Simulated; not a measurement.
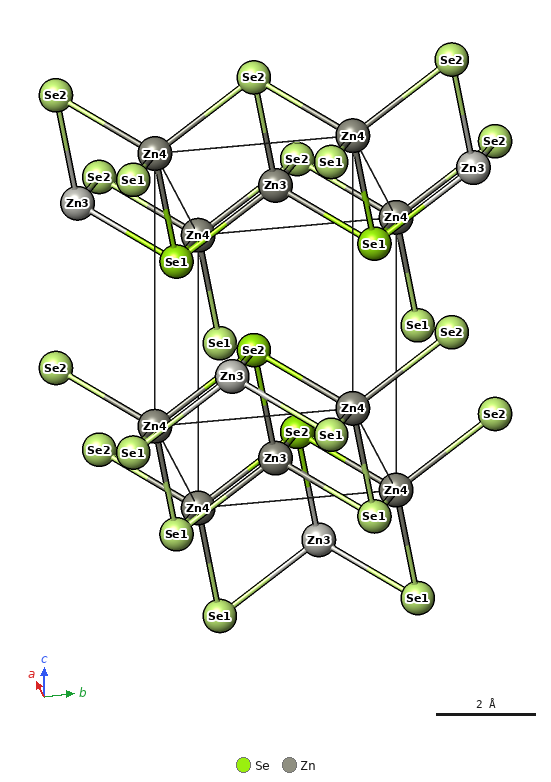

Fig. 1: The input geometry of run 1 (ball-and-stick view of the cell of the calculation, seen at an oblique angle; neighbours outside the cell are drawn fainter; atoms are numbered from 1 in the order of the input). An atom can appear more than once, as a periodic image.

## Two runs on ZnSe

System: ZnSe (4 atoms in the cell).
Method of run 1: Kohn-Sham DFT of a periodic cell, HSE06 form with a typed share of exact exchange, built-in PAW, no spin polarisation.

The structure derives from a Materials Project entry. Text and figures count atoms from 1; the logs count them from 0 in places.

### Input file, run 1
```yaml
crystal:
  lattice:
    - [4.107702, 0.0, 0.0]
    - [0.0, 4.107702, 0.0]
    - [0.0, 0.0, 6.07035]
  atoms:
    - { symbol: Se, position: [0.5, 0.0, 0.75372] }
    - { symbol: Se, position: [0.0, 0.5, 0.24628] }
    - { symbol: Zn, position: [0.5, 0.5, 0.0] }
    - { symbol: Zn, position: [0.0, 0.0, 0.0] }
hamiltonian:
  xc: { exchange: pbe, correlation: pbe, exx: { coeff: 0.1, omega: 0.2 } }
  pseudopotentials: { kind: paw }
kpoints:
  mp_grid: { grid: [4, 4, 3] }
scf:
  occupations: { method: fermi_dirac, width: 0.05 }
output:
  forces: true
  stress: true
  eigenvalues: true
```

Hardware: 1 × NVIDIA H100 80GB HBM3, 2 threads of AMD EPYC (Zen 3), 264 GiB of memory available, shared host.

### Output, shortened to warnings, some set-up lines, iterations and results (run 1)
```
Warning: output.stress: scf.convergence.dr2_threshold = 1e-7 eV (the SCF's general default) is looser than the 4e-10 eV advised for a printed stress (1e-10 eV for each atom of the cell: 4). What an SCF threshold leaves in a stress goes as its square root, and in the free energy as the threshold itself, and one threshold admits the most on a small cell: of the crystals measured, under no hybrid …
Warning: output.stress: scf.exx.energy_threshold = 1e-6 eV is looser than the 4e-8 eV advised for a stress under a hybrid functional (1e-8 eV for each atom of the cell: 4). Every SCF of the exchange loop can meet its threshold on dr2 while the loop round them stops early: no threshold on dr2 bounds what that leaves in the stress. Set scf.exx.energy_threshold to 4e-8 eV or tighter. The threshold …
Basis set: ecut = 420 eV, 1989 PW (Γ), exchange–correlation on 60×60×90 points (8 copies of the dense FFT grid, shifted against one another)
Symmetry: 16 space group operations
k-points: 12 of 48
Initial density: superposition of atomic densities (neutral atoms: chi_scale 0, normalization atom), corrected by the library's trained network
[...]
SCF iter   1: F=—  HF=-17578.392461 eV  |F-HF|=—  |Δ(HF+E_count)|=         —  Δρ=1.98e-3  dr2=8.84e-3  ethr=1.77e-3  ⟨swp⟩=9.2  Hψ=1761  notcnv=0
SCF iter   2: F=—  HF=-17578.391400 eV  |F-HF|=—  |Δ(HF+E_count)|=   1.06e-3  Δρ=9.67e-4  dr2=2.53e-3  ethr=1.58e-5  ⟨swp⟩=5.7  Hψ=1124  notcnv=0  defer=3
SCF iter   3: F=-17578.390906 eV  HF=-17578.390858 eV  |F-HF|=4.81e-5  |Δ(HF+E_count)|=   5.41e-4  Δρ=3.35e-4  dr2=1.02e-4  ethr=1.81e-7  ⟨swp⟩=4.0  Hψ=1785  notcnv=0
SCF 1 stopped early in 3 iterations: F = -17578.390906 eV  dr2 = 1.02e-4
SCF iter   1: F=—  HF=-17579.628591 eV  |F-HF|=—  |Δ(HF+E_count)|=         —  Δρ=8.51e-3  dr2=3.82e-2  ethr=1.83e-6  ⟨swp⟩=6.2  Hψ=1842  notcnv=0
[... 8 lines ...]
SCF iter   1: F=—  HF=-17579.617090 eV  |F-HF|=—  |Δ(HF+E_count)|=         —  Δρ=1.25e-5  dr2=2.43e-7  ethr=5.29e-8  ⟨swp⟩=4.8  Hψ=876  notcnv=0
SCF iter   2: F=—  HF=-17579.617090 eV  |F-HF|=—  |Δ(HF+E_count)|=   5.75e-8  Δρ=5.38e-6  dr2=1.80e-8  ethr=4.27e-10  ⟨swp⟩=4.0  Hψ=1314  notcnv=0
SCF iter   3: F=—  HF=-17579.617090 eV  |F-HF|=—  |Δ(HF+E_count)|=   3.63e-9  Δρ=1.44e-6  dr2=2.57e-9  ethr=2.60e-11  ⟨swp⟩=3.1  Hψ=945  notcnv=0
SCF iter   4: F=-17579.617090 eV  HF=-17579.617090 eV  |F-HF|=2.41e-9  |Δ(HF+E_count)|=   3.35e-8  Δρ=2.23e-6  dr2=2.72e-9  ethr=1.40e-12  ⟨swp⟩=4.8  Hψ=1287  notcnv=0
SCF 3 converged in 4 iterations: F = -17579.617090 eV  dr2 = 2.72e-9
  Residual-converged pass: ⟨swp⟩=2.5  Hψ=760  notcnv=0  max |occ|·‖R‖ = 6.0e-7 eV (tolerance 6.3e-7 eV)  dr2=2.72e-9  dr2_onsite=1.10e-9  max |Δocc| = 1.5e-19
hybrid outer 2: dexx = +3.290e-8 eV, tail = 7.94e-9 eV, Δε = 1.08e-3 eV (about 6.21e-5 eV left of the loop's levels), ΔF = 5.18e-5 eV/Å (tail 2.39e-4)
hybrid SCF converged: 2 outer / 12 inner (+3 warm-up), last move |dexx| = 3.29e-8 eV, tail = 7.94e-9 eV
Stability not checked: this state was not tested for a lower state beside it, because the functional holds exact exchange (a hybrid, or Hartree-Fock), whose exchange loop this test does not read (fock_operator; see scf.lower_state_search)
Free energy (F): -17579.617090 eV
Frozen-core exchange: fock
Harris-Foulkes:  -17579.617090 eV  (|F-HF|=2.41e-9)
Internal energy: -17579.617090 eV  (E = F + TS)
E sigma→0 (E₀):  -17579.617090 eV
Fermi energy:    6.176791 eV
--- Per-component energies (eV) ---
  E_band       = -901.333524
  E_kinetic    = 496.560893
  E_local      = -9980.768169  (includes V_loc(G=0)·N_el)
  E_nonlocal   = 41.914768
  E_hartree    = 4633.658829
  E_xc         = -442.040239
  E_vxc        = -274.328592  (∫ρ·V_xc dr)
  E_exx        = -88.088292  (= α·E_x^exact, valence–valence)
  E_paw        = -7434.418300  (= ΣΔE_a)
  E_vpaw       = -275.855340  (= ΣTr[D̂ρ^β])
  E_aug_tail   = -0.001932  (compensation charges beyond the density's cutoff)
  E_ewald      = -4806.106178
  E_core_change = -0.328469  (= ΣΔE_core)
  E_smearing   = -0.000000  (= −TS)
  E_closure    = -0.000000  (closes the sum)
  Σ components = -17579.617090   (vs F -17579.617090, Δ=-3.64e-12)
--- Forces (eV/Å), atoms counted from 1 ---
  atom   1  Se     0.00000000     0.00000000     0.21871599
  atom   2  Se     0.00000000     0.00000000    -0.21871599
  atom   3  Zn     0.00000000     0.00000000     0.00000000
  atom   4  Zn     0.00000000     0.00000000     0.00000000
  max |Σ_I F_I| component: 0.00e0 eV/Å
--- Stress (GPa, compression-positive) ---
       -0.285336       0.000000       0.000000
        0.000000      -0.285336       0.000000
        0.000000       0.000000      -0.824388
  P = ⅓ Tr σ = -0.4650 GPa (-4.650 kbar)
```

The input of run 2 differs as follows (lines with − go, lines with + come):
```diff
-  xc: { exchange: pbe, correlation: pbe, exx: { coeff: 0.1, omega: 0.2 } }
+  xc: { exchange: pbe, correlation: pbe, exx: { coeff: 0.05, omega: 0.2 } }
```

What does this change do to the results?

The total energies belong to different methods, so their difference says nothing on which is more stable or more accurate. The gap on the mesh goes from 2.35 to 2.15 eV. The pressure goes from −0.47 to −0.26 GPa. The largest force goes from 0.219 to 0.157 eV/Å. The SCF takes 13 iterations against 15.

### Output, shortened to warnings, some set-up lines, iterations and results (run 2)
```
Warning: output.stress: scf.convergence.dr2_threshold = 1e-7 eV (the SCF's general default) is looser than the 4e-10 eV advised for a printed stress (1e-10 eV for each atom of the cell: 4). What an SCF threshold leaves in a stress goes as its square root, and in the free energy as the threshold itself, and one threshold admits the most on a small cell: of the crystals measured, under no hybrid …
Warning: output.stress: scf.exx.energy_threshold = 1e-6 eV is looser than the 4e-8 eV advised for a stress under a hybrid functional (1e-8 eV for each atom of the cell: 4). Every SCF of the exchange loop can meet its threshold on dr2 while the loop round them stops early: no threshold on dr2 bounds what that leaves in the stress. Set scf.exx.energy_threshold to 4e-8 eV or tighter. The threshold …
Basis set: ecut = 420 eV, 1989 PW (Γ), exchange–correlation on 60×60×90 points (8 copies of the dense FFT grid, shifted against one another)
Symmetry: 16 space group operations
k-points: 12 of 48
Initial density: superposition of atomic densities (neutral atoms: chi_scale 0, normalization atom), corrected by the library's trained network
[...]
SCF iter   1: F=—  HF=-17578.391745 eV  |F-HF|=—  |Δ(HF+E_count)|=         —  Δρ=1.86e-3  dr2=9.09e-3  ethr=1.77e-3  ⟨swp⟩=9.0  Hψ=1761  notcnv=0
SCF iter   2: F=—  HF=-17578.390855 eV  |F-HF|=—  |Δ(HF+E_count)|=   8.90e-4  Δρ=1.08e-3  dr2=3.01e-3  ethr=1.62e-5  ⟨swp⟩=5.8  Hψ=1138  notcnv=0  defer=5
SCF iter   3: F=-17578.390230 eV  HF=-17578.390160 eV  |F-HF|=6.94e-5  |Δ(HF+E_count)|=   6.95e-4  Δρ=3.47e-4  dr2=9.79e-5  ethr=1.77e-7  ⟨swp⟩=4.1  Hψ=1874  notcnv=0
SCF 1 stopped early in 3 iterations: F = -17578.390230 eV  dr2 = 9.79e-5
SCF iter   1: F=—  HF=-17578.996971 eV  |F-HF|=—  |Δ(HF+E_count)|=         —  Δρ=4.52e-3  dr2=1.07e-2  ethr=1.75e-6  ⟨swp⟩=5.8  Hψ=1734  notcnv=0
[... 6 lines ...]
SCF iter   8: F=-17578.993856 eV  HF=-17578.993856 eV  |F-HF|=4.26e-10  |Δ(HF+E_count)|=   3.93e-9  Δρ=1.54e-6  dr2=7.32e-9  ethr=1.93e-10  ⟨swp⟩=3.2  Hψ=884  notcnv=0
SCF 2 converged in 8 iterations: F = -17578.993856 eV  dr2 = 7.32e-9
SCF iter   1: F=—  HF=-17578.993852 eV  |F-HF|=—  |Δ(HF+E_count)|=         —  Δρ=3.93e-6  dr2=1.52e-8  ethr=2.61e-9  ⟨swp⟩=6.9  Hψ=967  notcnv=0
SCF iter   2: F=-17578.993852 eV  HF=-17578.993852 eV  |F-HF|=3.86e-10  |Δ(HF+E_count)|=   1.45e-9  Δρ=1.84e-6  dr2=1.91e-9  ethr=2.69e-11  ⟨swp⟩=4.0  Hψ=1165  notcnv=0
SCF 3 converged in 2 iterations: F = -17578.993852 eV  dr2 = 1.91e-9
  Residual-converged pass: ⟨swp⟩=3.3  Hψ=967  notcnv=0  max |occ|·‖R‖ = 6.0e-7 eV (tolerance 6.3e-7 eV)  dr2=1.93e-9  dr2_onsite=4.01e-10  max |Δocc| = 4.7e-18
hybrid outer 2: dexx = +7.222e-10 eV, tail = 4.61e-9 eV, Δε = 1.82e-4 eV (about 3.68e-5 eV left of the loop's levels), ΔF = 7.86e-5 eV/Å (tail 1.84e-4)
hybrid SCF converged: 2 outer / 10 inner (+3 warm-up), last move |dexx| = 7.22e-10 eV, tail = 4.61e-9 eV
Stability not checked: this state was not tested for a lower state beside it, because the functional holds exact exchange (a hybrid, or Hartree-Fock), whose exchange loop this test does not read (fock_operator; see scf.lower_state_search)
Free energy (F): -17578.993852 eV
Frozen-core exchange: fock
Harris-Foulkes:  -17578.993852 eV  (|F-HF|=3.86e-10)
Internal energy: -17578.993852 eV  (E = F + TS)
E sigma→0 (E₀):  -17578.993852 eV
Fermi energy:    6.198051 eV
--- Per-component energies (eV) ---
  E_band       = -871.558756
  E_kinetic    = 497.080895
  E_local      = -9976.954199  (includes V_loc(G=0)·N_el)
  E_nonlocal   = 40.303924
  E_hartree    = 4630.118024
  E_xc         = -461.796601
  E_vxc        = -286.454201  (∫ρ·V_xc dr)
  E_exx        = -44.004782  (= α·E_x^exact, valence–valence)
  E_paw        = -7457.471137  (= ΣΔE_a)
  E_vpaw       = -317.762102  (= ΣTr[D̂ρ^β])
  E_aug_tail   = -0.001929  (compensation charges beyond the density's cutoff)
  E_ewald      = -4806.106178
  E_core_change = -0.161867  (= ΣΔE_core)
  E_smearing   = -0.000000  (= −TS)
  E_closure    = -0.000000  (closes the sum)
  Σ components = -17578.993852   (vs F -17578.993852, Δ=0.00e0)
--- Forces (eV/Å), atoms counted from 1 ---
  atom   1  Se    -0.00000000     0.00000000     0.15732138
  atom   2  Se     0.00000000     0.00000000    -0.15732138
  atom   3  Zn     0.00000000     0.00000000     0.00000000
  atom   4  Zn     0.00000000     0.00000000    -0.00000000
  max |Σ_I F_I| component: 2.78e-17 eV/Å
--- Stress (GPa, compression-positive) ---
       -0.132687       0.000000       0.000000
        0.000000      -0.132687       0.000000
        0.000000       0.000000      -0.522511
  P = ⅓ Tr σ = -0.2626 GPa (-2.626 kbar)
```

### The two runs side by side

| quantity | run 1 | run 2 |
| --- | --- | --- |
| outcome | converged | converged |
| free energy per atom (eV) | −4394.9043 | −4394.7485 |
| gap on the mesh (eV) | 2.35 | 2.15 |
| pressure (GPa) | −0.47 | −0.26 |
| largest force (eV/Å) | 0.219 | 0.157 |
| SCF iterations | 15 | 13 |
| irreducible k-points | 12 | 12 |
| plane waves at Γ | 1989 | 1989 |
| wall time (shared host) | 17 s | 16 s |

For both runs: Warnings: the exchange loop's threshold is looser than advised for the stress; the SCF threshold is looser than advised for the printed stress.
